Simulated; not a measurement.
AsRu

Input file:

```
crystal:
  lattice:
    - [5.7315034, 0.0, 0.0]
    - [0.0, 3.34277818, 0.0]
    - [0.0, 0.0, 6.36869092]
  atoms:
    - { symbol: As, position: [0.69622015, 0.25, 0.06990481] }
    - { symbol: As, position: [0.30377985, 0.75, 0.93009519] }
    - { symbol: As, position: [0.19622015, 0.25, 0.43009519] }
    - { symbol: As, position: [0.80377985, 0.75, 0.56990481] }
    - { symbol: Ru, position: [0.49457089, 0.25, 0.70446356], spin: -0.2 }
    - { symbol: Ru, position: [0.50542911, 0.75, 0.29553644], spin: -0.2 }
    - { symbol: Ru, position: [0.99457089, 0.25, 0.79553644], spin: -0.2 }
    - { symbol: Ru, position: [0.00542911, 0.75, 0.20446356], spin: -0.2 }
basis:
  ecutwfc: 420
kpoints:
  mp_grid: { grid: [6, 10, 6] }
hamiltonian:
  xc: pbesol
scf:
  occupations: { method: gaussian, width: 0.1 }
output:
  forces: true
  stress: true
  eigenvalues: true
  populations: true
  write_density: true
  write_potential: true
  elf: true
  volumetric_format: npy
magnetization:
  spin_polarized: true
relax:
  adjacent_minimum: "off"
  f_tol: 0.005
  max_steps: 80
  cell: { stress_tol: 0.05 }
```

Run with:

```sh
dft run input.yaml --threads 2 --pin off --max-ram 5120MiB --backend cpu --events-out ev --progress --plain --runs-dir out
```

Below, planes, directions and counts refer to the conventional cell (a = 5.70 Å, b = 3.29 Å, c = 6.35 Å, α = 90.00°, β = 90.00°, γ = 90.00°).

The fields are those of the run's last geometry, not of the input's.

Space group Pnma; a structure from a database of computed crystals, not necessarily the ambient phase; the program warned that a starting moment wasn't kept; spin-polarised, but the moments vanished.

All numbers below come from DFT PBEsol, scalar-relativistic, plane waves, PAW.

The density is the valence pseudo-density of a PAW calculation; it isn't the true density close to the nuclei.

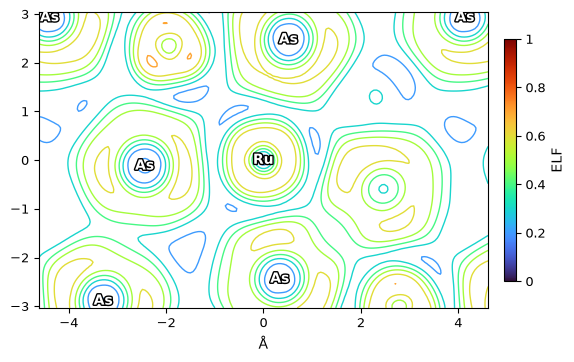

Figure 1. ELF on the (111) plane of the conventional cell.

Read the bonding off the picture.

Answer. The plane passes through As and Ru nuclei.
Atoms just off the plane (As, 0.4 Å away and Ru, 0.3 Å away) can leave unmarked features too.
As–Ru (2.45 Å): the ELF is about 0.35 at the midpoint.
As–Ru (2.53 Å): the ELF is about 0.40 at the midpoint.
The features right at Ru lie inside the PAW spheres, where the map follows smoothed inner orbitals and isn't to be read closely.

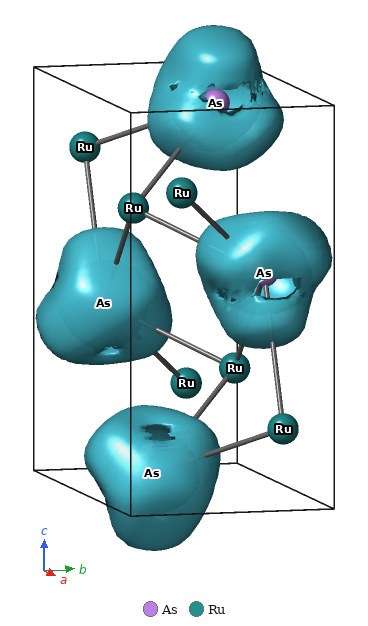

Figure 2. Isosurface of the ELF at 0.55 (cyan), seen slightly off an axis. Core shells and regions of very low density are left out. Sticks mark near contacts.

Where are the electrons localised?

Answer. The ELF exceeds this value in four regions wrapped around As (the valence shell of each), counted in one cell of 8 atoms. Any copies at cell faces, edges or corners count once.

Does the calculation make it a metal, or give it a gap?

Answer. It has no gap at the Fermi level in this calculation.

A run of the PBEsol cell relaxation behind this (8 atoms in its input) took 12 min (wall time) on 2 threads of Arm Neoverse V1, with a peak memory of 1.4 GiB. The host was shared, so the time is rough. The program was a development build.
